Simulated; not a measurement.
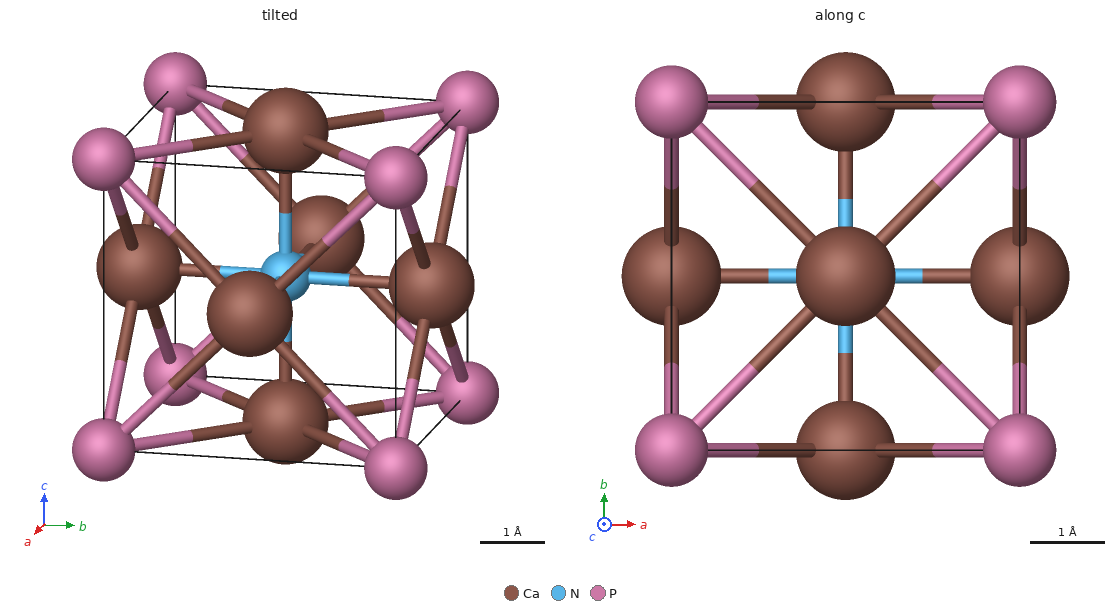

The crystal in a ball-and-stick representation, seen slightly off an axis and along the c axis. The wireframe shows the conventional unit cell. Cell: a = 4.73 Å, b = 4.73 Å, c = 4.73 Å, α = 90.00°, β = 90.00°, γ = 90.00°.

The picture shows a structure as deposited in the Crystallography Open Database, scaled to 100.1 % of the listed volume; the geometry isn't optimised. A calculation with the program used it as input.

### Caption:

The structure is one of Ca3PN. The symmetry is that of Pm-3m (No. 221), on a primitive cubic lattice. The arrangement is known as cubic antiperovskite. With Z = 1, the cell contains 3 Ca, 1 P, 1 N. The Ca atoms are each bonded to four P and two N in a distorted octahedral arrangement (about 3.3 Å to P, 2.4 Å to N). Each N atom is coordinated by six Ca in an octahedral arrangement at about 2.4 Å. P bonds to twelve Ca in a cuboctahedral arrangement at about 3.3 Å. The bonds build a three-dimensional framework.

Run with DFT, PAW plane waves, r2SCAN and these settings: an energy cutoff of 500 eV, a 6×6×6 mesh of k-points, cold smearing of 0.13 eV, no spin polarisation.

### Is the electronic structure metallic or gapped?

A semiconductor at this level, with a gap of 1.18 eV on the k-mesh.

### What does a Bader analysis give?

Ca +1.41 e; P -2.16 e; N -2.06 e.

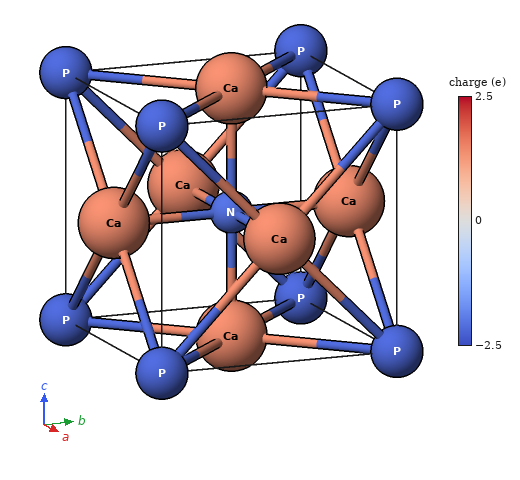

The atoms coloured by those charges. The run's cell of 5 atoms is drawn.

### Has the structure come to rest?

No. All forces vanish to within 0.01 eV/Å. The pressure is -1.4 GPa, so the cell would contract.

Timing: the run behind this (5 atoms in its input) took 34 s of wall time on one thread (processor not recorded). The program was a development build.
